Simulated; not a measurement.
The compound is MgCl₂ (space group P-3m1, No. 164), taken as the end point of a relaxation with the program, DFT r2SCAN, scalar-relativistic, plane waves, PAW.

```cif
data_structure
_symmetry_space_group_name_H-M 'P 1'
_symmetry_Int_Tables_number 1
_cell_length_a 3.6424
_cell_length_b 3.6424
_cell_length_c 6.0806
_cell_angle_alpha 90.000
_cell_angle_beta 90.000
_cell_angle_gamma 120.000
_cell_volume 69.86
loop_
_atom_site_label
_atom_site_type_symbol
_atom_site_fract_x
_atom_site_fract_y
_atom_site_fract_z
_atom_site_occupancy
Mg1 Mg 0.00000 0.00000 0.00000 1
Cl1 Cl 0.66667 0.33333 0.77539 1
Cl2 Cl 0.33333 0.66667 0.22461 1
```

Describe the stacking along c, with columns A (0, 0), B (1/3, 2/3), C (2/3, 1/3) of the hexagonal mesh.

Mg(A) – Cl(B) – Cl(C) (three layers in 6.08 Å).

Cl layers alone: BC, the hexagonal close-packed type.

Mg: one octahedral site (per hexagonal cell). One of the two gaps between Cl layers is empty, 3.35 Å wide.

Polytype symbol 1T, the symbol of a layered MX2 polytype (number of slabs in the repeat and lattice).

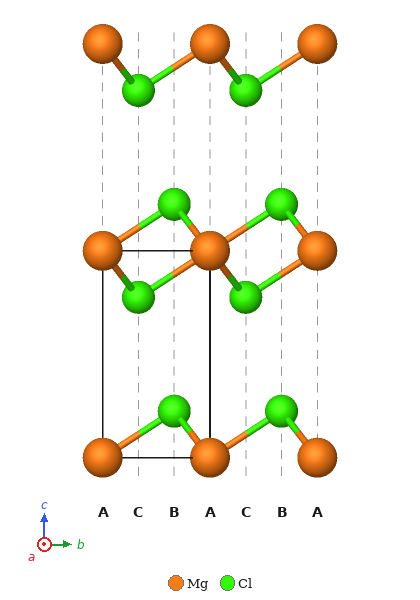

The picture looks along a close-packed row of the hexagonal mesh; c points upwards. The dashed lines mark the three columns A (0, 0), B (1/3, 2/3) and C (2/3, 1/3). The sequence starts with the first layer at or above the cell's origin.

Time and hardware: the r2SCAN cell relaxation behind this (3 atoms in its input) took 18 s of wall time on 2 threads (processor not recorded). Command: `dft run input.yaml --threads 2 --pin off --max-ram 6144MiB --backend cpu --events-out ev --progress --plain --runs-dir out`. The program was a development build.
